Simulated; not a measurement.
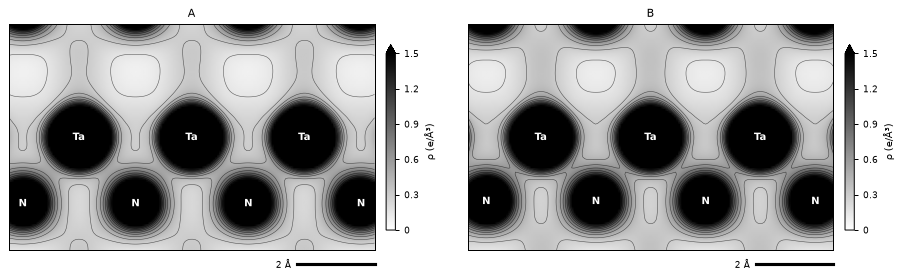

TaN. The valence charge density (pseudo) of two cells that differ in size, on the (110) plane of each (indices in the axes of the calculation cell), at one length scale and on one colour scale: A has 10.9 Å³ an atom and B 9.9.

Level of theory: DFT PBE, scalar-relativistic, plane waves, PAW.

The larger cell:

```
CELL_PARAMETERS angstrom
2.95018 0.00000 0.00000
-1.47509 2.55493 0.00000
0.00000 0.00000 2.89777
ATOMIC_POSITIONS crystal
Ta 0.33333 0.66667 0.50000
N 0.00000 0.00000 0.00000
```

The smaller cell: a = 2.853 Å, b = 2.853 Å, c = 2.819 Å, α = 90.00°, β = 90.00°, γ = 120.00°.

What changes from the larger cell to the smaller?

From the larger cell to the smaller, Ta–Ta goes from 2.90 to 2.82 Å, and the density at its midpoint from 0.28 to 0.32 e/Å³; Ta–N goes from 2.24 to 2.17 Å, and the density at its midpoint from 0.53 to 0.61 e/Å³; the pressure goes from 0.0 to 39 GPa.

Wall-clock times with 2 atoms in the input: PBE single point, 37 s on one thread of Arm Neoverse V2; PBE fixed-volume relaxation, 70 s on one thread of AMD EPYC 7R43 (Zen 3). The times give a sense of scale, and aren't a controlled comparison. The hosts were shared, and the program was a development build.
